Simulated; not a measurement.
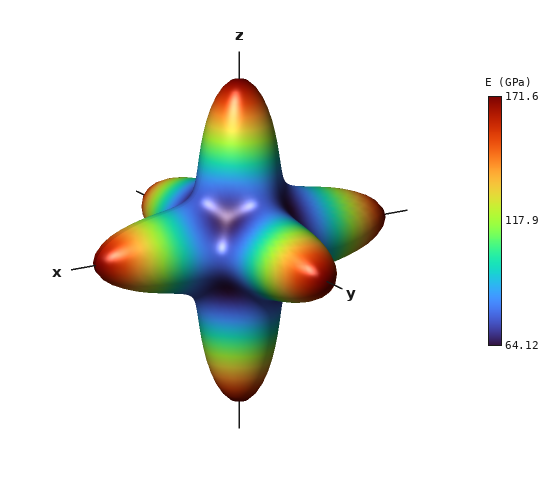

The figure shows the Young's modulus as a surface whose radius and colour give its value in each direction for YSb, space group Fm-3m (No. 225).

Starting cell:
```
CELL_PARAMETERS angstrom
0.00000 3.02981 3.02981
3.02981 0.00000 3.02981
3.02981 3.02981 0.00000
ATOMIC_POSITIONS crystal
Y 0.50000 0.50000 0.50000
Sb 0.00000 0.00000 0.00000
```

Computed with an electronic-structure code: elastic stress-strain coefficients at zero temperature from small strains of the given cell, Voigt order xx yy zz yz xz xy, Cartesian axes of the cell vectors; plane waves with PAW datasets, Γ-centred k mesh. Level: LDA, no spin polarisation.

| setting | value |
| --- | --- |
| wave cutoff | 420 eV |
| k mesh | 12×12×12 |
| occupations | Fermi–Dirac |
| smearing width | 0.15 eV |
| ions | relaxed |
| strain amplitude | 0.005 |

### Between which limits does E lie over all directions?

Over all directions E runs from 64 to 172 GPa, a ratio of 2.7, a strong anisotropy.

### What is E along the Cartesian axes and along their diagonal?

E is 172 GPa along x, y and z alike, and 64 GPa along the body diagonal x + y + z.

Note: metal sensitive to the k mesh.

Cost: the LDA elastic-constant run behind this (2 atoms in its input) took 68 s on one thread of Arm Neoverse V2, with a peak memory of 0.52 GiB. The command was `dft run input.yaml --threads 1 --pin off --max-ram 3072MiB --backend cpu --events-out ev --progress --plain --runs-dir out`. The host was shared, and the program was a development build.
